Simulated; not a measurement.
Start from this file.

```yaml
crystal:
  lattice:
    - [5.80542, 0.00000, 0.00000]
    - [0.00000, 5.80542, 0.00000]
    - [0.00000, 0.00000, 3.16982]
  atoms:
    - { symbol: In, position: [0.00000, 0.50000, 0.25000] }
    - { symbol: Sb, position: [0.00000, 0.00000, 0.00000] }
    - { symbol: In, position: [0.50000, 0.00000, 0.75000] }
    - { symbol: Sb, position: [0.50000, 0.50000, 0.50000] }
```

Question: What crystal do these data define?

Answer: The formula is InSb. The structure has I-4m2 (No. 119) symmetry and a body-centred tetragonal lattice. One cell contains 2 In, 2 Sb, 4 atoms in all.

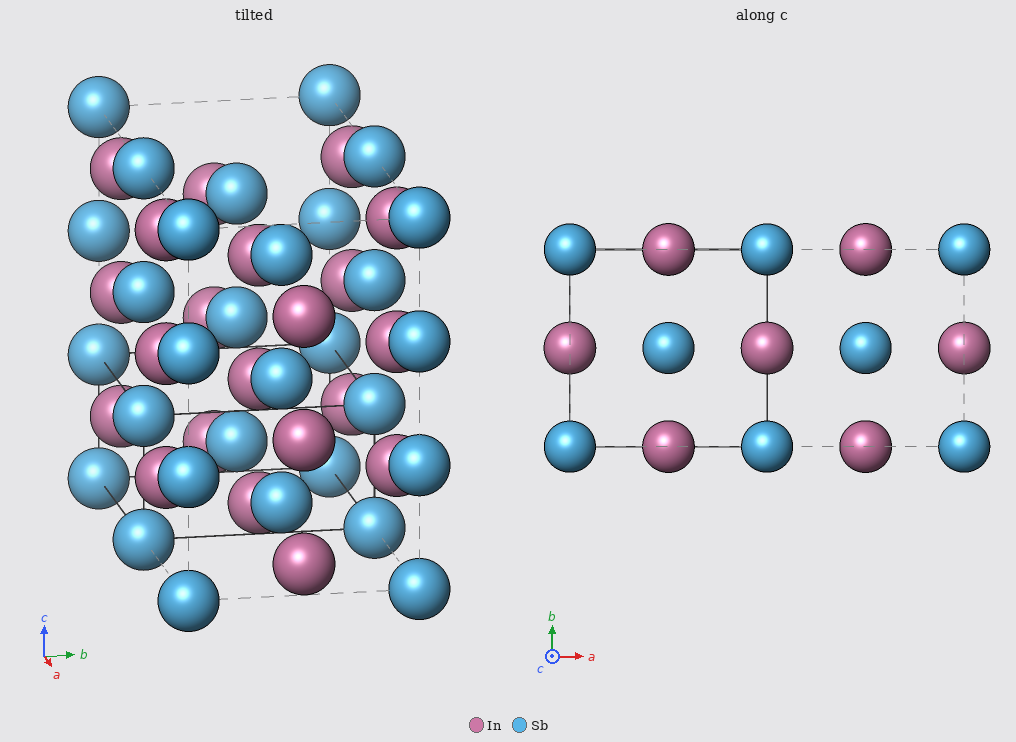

The crystal in a spheres-only representation, seen slightly off an axis and along the c axis. The structure is repeated 2×1×3 times; solid lines mark one conventional unit cell. Colours: indium pink, antimony blue.

The cell started as a structure listed in the Materials Project. Earlier steps of the study may have refined or changed the cell and positions. A calculation with the program used it as input.

The PBEsol single point behind this (2 atoms in its input) needed 36 s (wall time) on one thread of AMD EPYC 9R45 (Zen 5), with a peak memory of 1.1 GiB. Command: `dft run input.yaml --threads 1 --pin off --max-ram 2560MiB --backend cpu --events-out ev --progress --plain --runs-dir out`. The host was shared with other jobs. The program was a development build.
